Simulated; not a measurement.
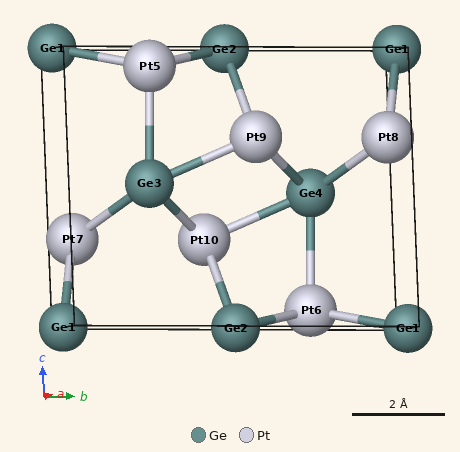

Starting structure of solid Ge₂Pt₃ (set up in P2_1/m). Style: ball-and-stick. Shown: the cell of the calculation, from a free direction.

Theory: DFT PBEsol, scalar-relativistic, plane waves, PAW.

The input:
```yaml
crystal:
  lattice:
    - [3.4944112829, 0.0, 0.0]
    - [0.0, 7.5846865401, 0.0]
    - [-1.7376119976, 0.0, 6.1217560945]
  atoms:
    - { symbol: Ge, position: [0.5, 0.0, 0.0] }
    - { symbol: Ge, position: [0.5, 0.5, 0.0] }
    - { symbol: Ge, position: [0.75652318, 0.25, 0.51283958] }
    - { symbol: Ge, position: [0.24347682, 0.75, 0.48716042] }
    - { symbol: Pt, position: [0.96552046, 0.25, 0.93076592] }
    - { symbol: Pt, position: [0.03447954, 0.75, 0.06923408] }
    - { symbol: Pt, position: [0.16044292, 0.05882058, 0.32010354] }
    - { symbol: Pt, position: [0.83955708, 0.94117942, 0.67989646] }
    - { symbol: Pt, position: [0.83955708, 0.55882058, 0.67989646] }
    - { symbol: Pt, position: [0.16044292, 0.44117942, 0.32010354] }
basis:
  ecutwfc: 420
kpoints:
  mp_grid: { grid: [10, 6, 6] }
hamiltonian:
  xc: pbesol
scf:
  occupations: { method: gaussian, width: 0.1 }
output:
  forces: true
  stress: true
  eigenvalues: true
  write_density: true
  write_potential: true
  elf: true
  volumetric_format: npy
relax:
  adjacent_minimum: "off"
  f_tol: 0.005
  max_steps: 80
  cell: { stress_tol: 0.05 }
```

Launched with:
```bash
dft run input.yaml --threads 2 --pin off --max-ram 5120MiB --backend cpu --events-out ev --progress --plain --runs-dir out
```

**What does the optimiser find from here?**

After 4 accepted moves (5 points after the start) the energy has fallen by 2.4 meV per atom. The largest force component goes from 0.091 to 0.0039 eV/Å. Pressure: −2.76 GPa at the start and 0.00 GPa at the end. At 1 point the geometry stayed and the basis and grid were re-selected for the new cell (energy shift of 0.1 meV per atom at most each time). The largest moves relative to the cell, 0.010 Å, are those of Pt5 and Pt6. Pt5 goes along +c. Largest moves by element: Pt 0.010 Å, Ge 0.001 Å. Cell: a 3.494 → 3.478 Å (−0.5 %), b 7.585 → 7.584 Å (0.0 %), c 6.364 → 6.303 Å (−0.9 %), β 105.8° → 106.0°. Volume −1.5 %. Some distances before and after: Ge1–Pt7 2.666 → 2.648 Å, Ge3–Pt5 2.558 → 2.544 Å, Ge3–Pt10 2.559 → 2.547 Å, Ge1–Pt5 2.613 → 2.603 Å. Within 0.06 Å the space group is Cmcm at the start and Cmcm at the end; at a tighter tolerance it can be lower.

The end point in the same view:

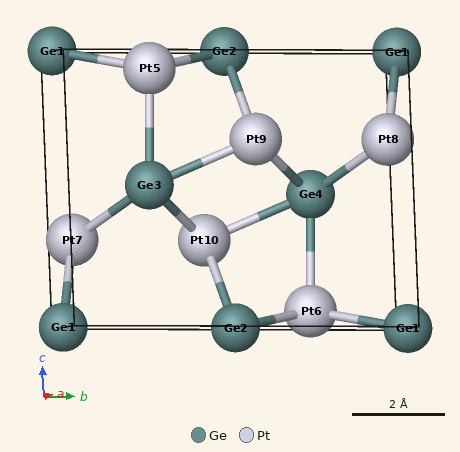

Timing: a run of the PBEsol cell relaxation behind this (10 atoms in its input) needed 9.4 min of wall time on 2 threads of AMD EPYC 7R43 (Zen 3), with a peak memory of 1.6 GiB. The host was shared, and the program was a development build.
